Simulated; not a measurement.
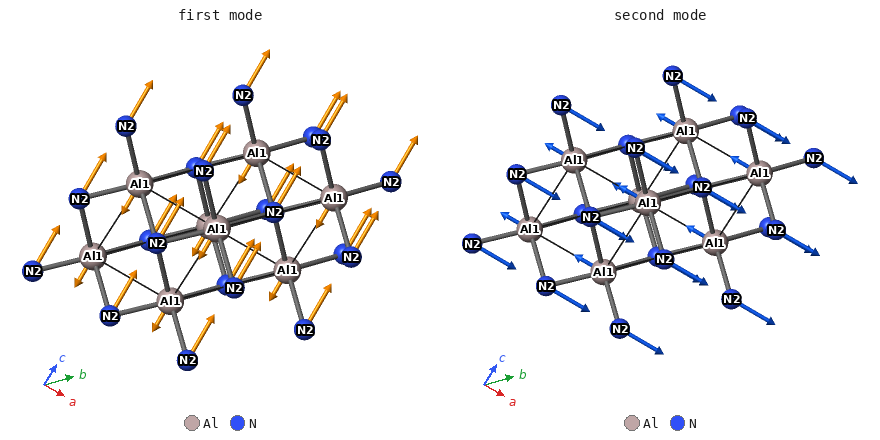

The system is AlN (F-43m, No. 216; 2 atoms in the cell); the picture shows the reference structure; its two panels give the patterns of the first and the second mode as arrows. 
- The energy is mapped over two normal modes frozen in (zone-centre modes of the 2-atom cell of this scan).
- Coordinates scanned: (1) amplitude of mode 4 (649 cm⁻¹), largest displacement; (2) amplitude of mode 5 (649 cm⁻¹), largest displacement.
- Nothing is relaxed (the cell and all other modes fixed).
- The scan uses an 11 × 11 grid; 21 points were computed and 100 follow by symmetry.
- Points are written as (first, second).
- Energies are in meV per cell, from the lowest grid point.
- The calculation used an electronic-structure code, DFT PBEsol, scalar-relativistic, plane waves, PAW. Settings: cutoff 520 eV, k-mesh 10×10×10, gaussian smearing 0.05 eV, no spin polarisation.

Its coordinates:

```yaml
crystal:
  lattice:
    - [0.00000, 2.18866, 2.18866]
    - [2.18866, 0.00000, 2.18866]
    - [2.18866, 2.18866, 0.00000]
  atoms:
    - { symbol: Al, position: [0.00000, 0.00000, 0.00000] }
    - { symbol: N, position: [0.75000, 0.75000, 0.75000] }
```

Range: amplitude of mode 4 (649 cm⁻¹), largest displacement from −0.095 to 0.095 Å; amplitude of mode 5 (649 cm⁻¹), largest displacement from −0.095 to 0.095 Å.

Q: What will the energy surface look like?

A: The lowest grid point is at (0.000 Å, 0.000 Å). No other kind of well shows on this grid. The highest grid point, (−0.095 Å, −0.095 Å), lies 309 meV above the lowest. The gap on the k-mesh is 3.2 eV at the lowest point and runs from 2.7 to 3.2 eV over the map.

```tsv
second ↓, first →	−0.095	−0.076	−0.057	−0.038	−0.019	0.000	0.019	0.038	0.057	0.076	0.095
0.095	309	251	206	173	154	147	154	173	206	251	309
0.076	251	195	151	120	101	95	101	120	151	195	251
0.057	206	151	109	78	60	53	60	78	109	151	206
0.038	173	120	78	48	30	24	30	48	78	120	173
0.019	154	101	60	30	12	6	12	30	60	101	154
0.000	147	95	53	24	6	0	6	24	53	95	147
−0.019	154	101	60	30	12	6	12	30	60	101	154
−0.038	173	120	78	48	30	24	30	48	78	120	173
−0.057	206	151	109	78	60	53	60	78	109	151	206
−0.076	251	195	151	120	101	95	101	120	151	195	251
−0.095	309	251	206	173	154	147	154	173	206	251	309
```

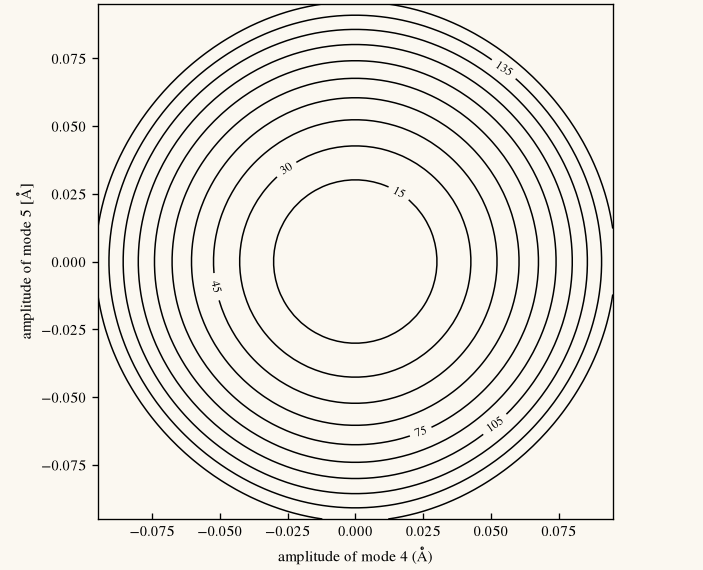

In the figure: contour lines labelled in meV (none above 150). Between grid points the surface is interpolated.

Each point was launched as `dft run input.yaml --threads 1 --pin off --max-ram 2048MiB --backend cpu --events-out ev --progress --plain --runs-dir out`. The whole map (21 points run) took 85 s on 1 thread of Intel(R) Xeon(R) 6975P-C (Granite Rapids) (shared host).

PAW datasets: the set soft_1.
